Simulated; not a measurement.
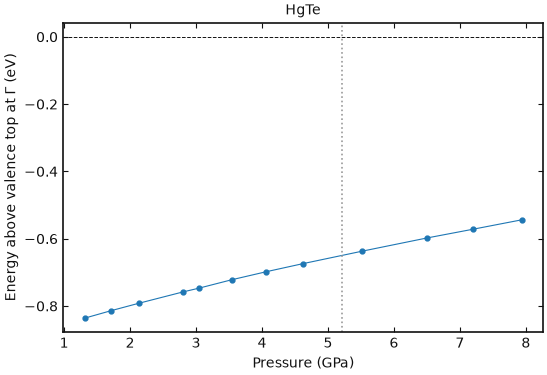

Lowest conduction level at Γ, counted from the valence-band top at Γ. A negative value at Γ means that the s-like level, then filled, lies under the p-like triplet: the bands are inverted and there is no gap. One run is left out (dotted line).

System: zincblende HgTe, space group F-43m (No. 216), 2 atoms in the primitive cell. The cell is scaled uniformly. Method: PBE, all-electron LAPW, no spin polarisation, no spin-orbit coupling, 11×11×11 k mesh, Fermi-Dirac smearing of 0.03 eV.

| pressure | Γ (eV) | volume (Å³/atom) |
| --- | --- | --- |
| 1.3 GPa | −0.84 | 35.50 |
| 1.7 GPa | −0.81 | 35.17 |
| 2.1 GPa | −0.79 | 34.84 |
| 2.8 GPa | −0.76 | 34.33 |
| 3.0 GPa | −0.75 | 34.17 |
| 3.5 GPa | −0.72 | 33.83 |
| 4.1 GPa | −0.70 | 33.50 |
| 4.6 GPa | −0.67 | 33.16 |
| 5.5 GPa | −0.64 | 32.66 |
| 6.5 GPa | −0.60 | 32.16 |
| 7.2 GPa | −0.57 | 31.82 |
| 7.9 GPa | −0.54 | 31.49 |

Fill in the row for 5.2 GPa.

Answer. A fit through the other points gives −0.65 eV at Γ (a straight line). The run itself gives −0.65 eV, within 0.01 eV of the estimate.

Spin-orbit coupling is left out, which matters for Hg and Te.

Cost: 13 timed runs behind this (inputs of 2 atoms) took 41 to 72 s of wall time each (median 46 s), on one thread of Intel Xeon Platinum 8488C (Sapphire Rapids), where recorded. Some hosts were shared, so the times are rough. The program was a development build.
